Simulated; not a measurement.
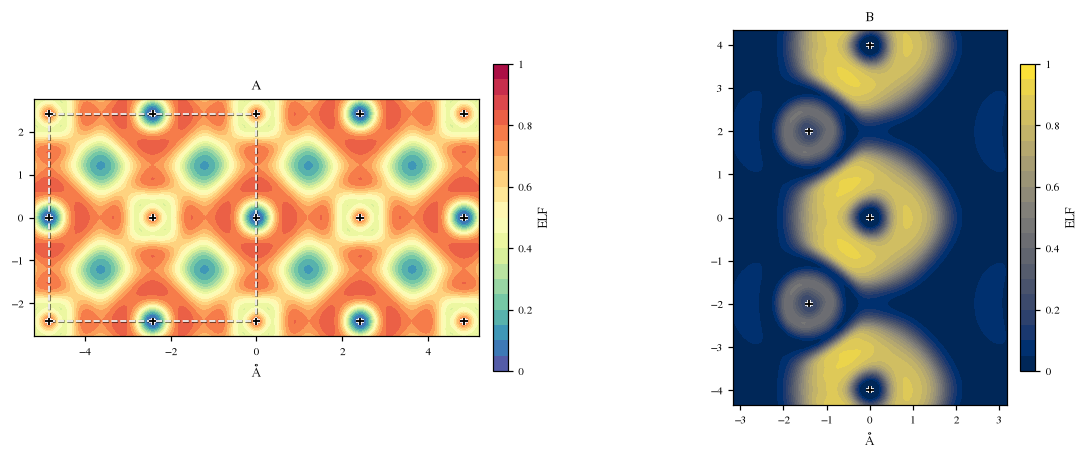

The electron localisation function of 2 systems, each on a plane through atoms (crosses mark nuclei in the plane).

These are results of Kohn-Sham DFT of a periodic cell, PBEsol0, built-in PAW, not measurements.

System 1: MgS, the (011) plane of the conventional cell. Space group F-43m; a structure from a database of computed crystals, not necessarily the ambient phase.

System 2: SiC, the (010) plane of the conventional cell. Space group Fm-3m; a generated structure, not necessarily the stable one; computed pressure about −47 GPa in this cell.

```
CELL_PARAMETERS angstrom
4.83502 0.00000 0.00000
0.00000 4.83502 0.00000
0.00000 0.00000 4.83502
ATOMIC_POSITIONS crystal
Si 0.00000 0.00000 0.00000
Si 0.50000 0.50000 0.00000
Si 0.50000 0.00000 0.50000
Si 0.00000 0.50000 0.50000
C 0.50000 0.00000 0.00000
C 0.00000 0.50000 0.00000
C 0.00000 0.00000 0.50000
C 0.50000 0.50000 0.50000
```

Question: Match each panel to its system.

Answer: Panel A is system 2, SiC: the plane holds Si and C. Si–C (2.42 Å): the ELF peaks at about 0.85 between the atoms. Panel B is system 1, MgS: the plane holds S and Mg. Mg–S (2.44 Å): the ELF peaks at about 0.90 in the valence shell of S, 0.9 Å from its nucleus, and falls to about 0.05 next to Mg; an ionic contact with no shared pair.

Wall-clock times with 2 atoms in the input: PBEsol0 single point, 10 s; PBEsol0 cell relaxation, 27 s. They ran on one NVIDIA H100 GPU, with 2 threads of AMD EPYC 7R13 (Zen 3). Each time covers all that its run computed. The hosts were shared with other jobs. The program was a development build.
